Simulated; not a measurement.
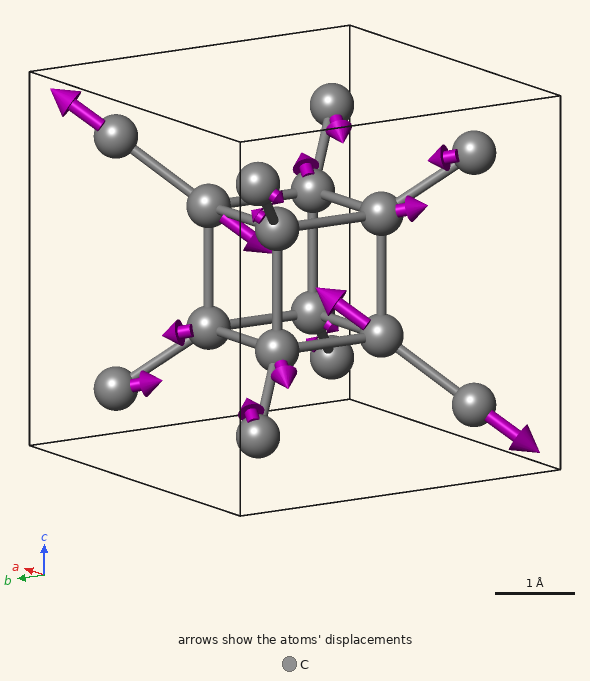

Lattice vibrations of a crystal of C, at the zone centre. The optical levels lie at 716 (×2), 822 (×3), 931 (×3), 991 (×3), 1000 (×3), 1016 (×2), 1058, 1323 (×3), 1420 cm⁻¹. One mode is drawn. The purple arrows are the displacements of the atoms (eigenvector over the root of the mass), of arbitrary overall length and sign. The picture is a ball-and-stick view of the conventional cell (2 times the calculation's cell), seen from a free direction. Lengths and directions refer to the drawn axes.

All numbers below come from DFT r2SCAN, scalar-relativistic, plane waves, PAW. Set-up: plane-wave cutoff 500 eV; k-point mesh 8 × 8 × 8; occupations gaussian; smearing width 0.05 eV; no spin polarisation.

Frequencies are those without the non-analytic (LO–TO) term.

Which of these frequencies is the drawn mode's?

Answer. The level at 1323 cm⁻¹. This is the T₂g mode (triply degenerate; one member of the set is drawn), optical level 8 of 9, counted from below, Raman-active by symmetry. Atoms of one kind move against one another, with no net shift of their sublattice; it stretches the shortest C–C bonds (1.47 Å).

A run of the r2SCAN phonon calculation behind this took 38 s on 2 threads of Arm Neoverse V2, with a peak memory of 0.68 GiB. The command was `dft run input.yaml --threads 2 --pin off --max-ram 5120MiB --backend cpu --events-out ev --progress --plain --runs-dir out`. The host was shared, so the time is rough. The program was a development build.
